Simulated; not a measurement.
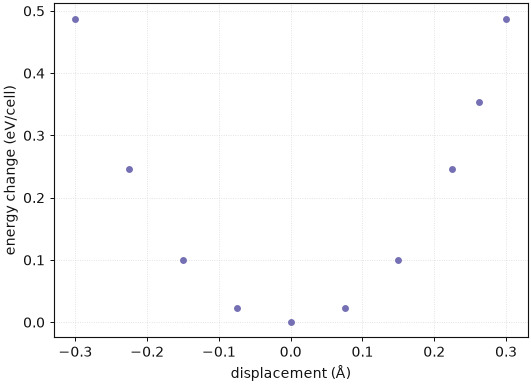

Plotted: energy change against displacement for TaN, space group Fm-3m (No. 225).

Starting cell:
```yaml
crystal:
  lattice:
    - [0.00000, 2.18784, 2.18784]
    - [2.18784, 0.00000, 2.18784]
    - [2.18784, 2.18784, 0.00000]
  atoms:
    - { symbol: Ta, position: [0.50000, 0.50000, 0.50000] }
    - { symbol: N, position: [0.00000, 0.00000, 0.00000] }
```

Computed with an electronic-structure code: all atoms of one element of a crystal moved along a line, all else fixed, by plane-wave density functional theory with PAW datasets, free energies less that of the undisturbed cell, pressure positive in compression; scalar-relativistic. Level: PBEsol, no spin polarisation.

wave cutoff 420 eV; k mesh 24×24×24; occupations Gaussian; smearing width 0.15 eV; k shift (0, 0, 0) (mesh steps); start relaxed; moved element Ta; direction (0, 0, 1) (Cartesian unit vector).

The points at displacement −0.225, −0.075, 0.15 and 0.3 follow from computed ones by symmetry.

From this curve and the settings, what does the calculation give for the force along the direction (sum over moved atoms) and pressure at the same points?

The force along the direction (sum over moved atoms) falls from 4.02 eV/Å at displacement −0.3000 Å to −4.02 eV/Å at 0.3000 Å, and changes sign near 0.000 Å. The pressure goes from 16.7 GPa at displacement −0.3000 Å to 16.7 GPa at 0.3000 Å, not monotonically, with a low of 0.0 GPa at 0.0000 Å.

```
displacement (Å)  force along the direction (sum over moved atoms) (eV/Å)  pressure (GPa)
         -0.3000                                                     4.02            16.7
         -0.2250                                                     2.50             9.2
         -0.1500                                                     1.45             4.0
         -0.0750                                                     0.64             1.0
          0.0000                                                     0.00             0.0
          0.0750                                                    -0.64             1.0
          0.1500                                                    -1.45             4.0
          0.2250                                                    -2.50             9.2
          0.2625                                                    -3.19            12.6
          0.3000                                                    -4.02            16.7
```

Cost: 6 of the runs behind this (PBEsol single point; inputs of 2 atoms) took 14 to 45 s of wall time each (median 29 s), on one thread of Arm Neoverse V1. Launch command: `dft run input.yaml --threads 1 --pin off --max-ram 2560MiB --backend cpu --events-out ev --progress --plain --runs-dir out`. The hosts were shared, so the times are rough. The program was a development build.
